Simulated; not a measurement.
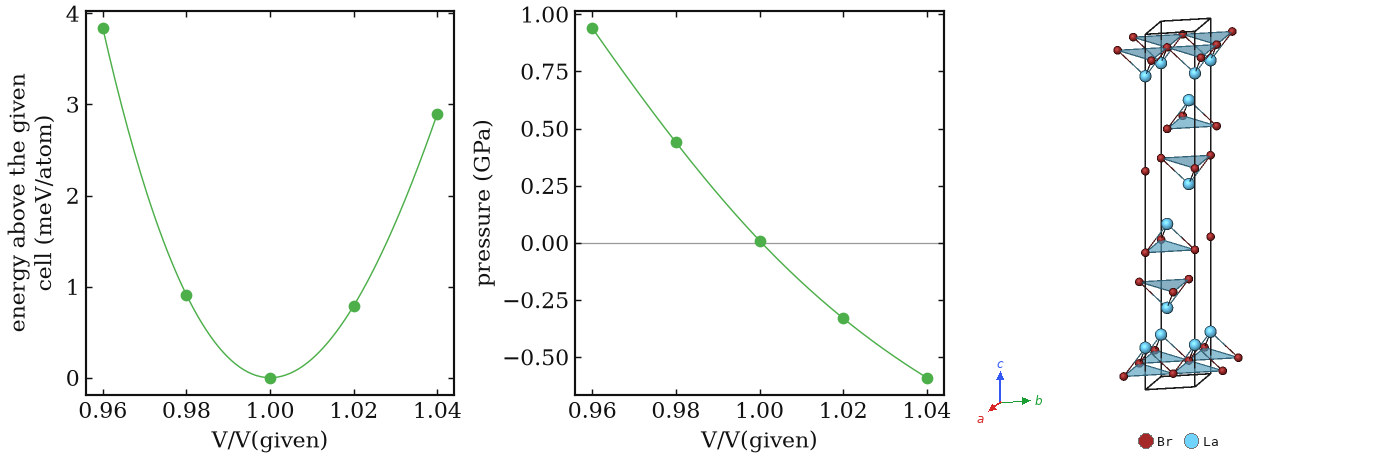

Energy above the given cell and pressure against V/V(given) for LaBr, space group R-3m (No. 166). The conventional cell is drawn beside the plot.

V(given) is 35.01 Å³/atom.

The energy above the given cell is 3.84 meV/atom at V/V(given) 0.96 and 2.90 meV/atom at 1.04; the lowest computed point is at V/V(given) 1.00 (0.00 meV/atom), and no other minimum shows. The pressure falls from 0.94 GPa at V/V(given) 0.96 to −0.59 GPa at 1.04, and changes sign near 1.00. The bulk modulus is 19 GPa. The gap on the k mesh is 0 eV.

How it was computed, with an electronic-structure code: plane-wave density functional theory, PAW datasets, Gaussian smearing 0.05 eV: equation of state, the given zero-pressure cell scaled in volume with shape and atoms relaxed (as far as symmetry leaves them free). Level: PBE with D4, no spin polarisation. The state reached is without moments.

- exact exchange fraction: 0
- fraction rule: fixed
- exchange screening: 0 1/Å
- wave cutoff: 420 eV
- k mesh: 6×6×6

Cell as given: a = 10.124 Å, b = 10.124 Å, c = 10.124 Å, α = 23.09°, β = 23.09°, γ = 23.09°; 4 atoms.

Keep in mind: no spin-orbit coupling, which matters for these elements.

Time and hardware: 5 of the runs behind this (inputs of 4 atoms) needed 19 to 26 s of wall time each (median 25 s), on 4 threads of Intel Xeon at 2.5 GHz (Skylake/Cascade Lake). Launch command: `dft run input.yaml --threads 4 --pin off --max-ram 6144MiB --backend cpu --events-out ev --progress --plain --runs-dir out`. The hosts were shared with other jobs. The program was a development build.
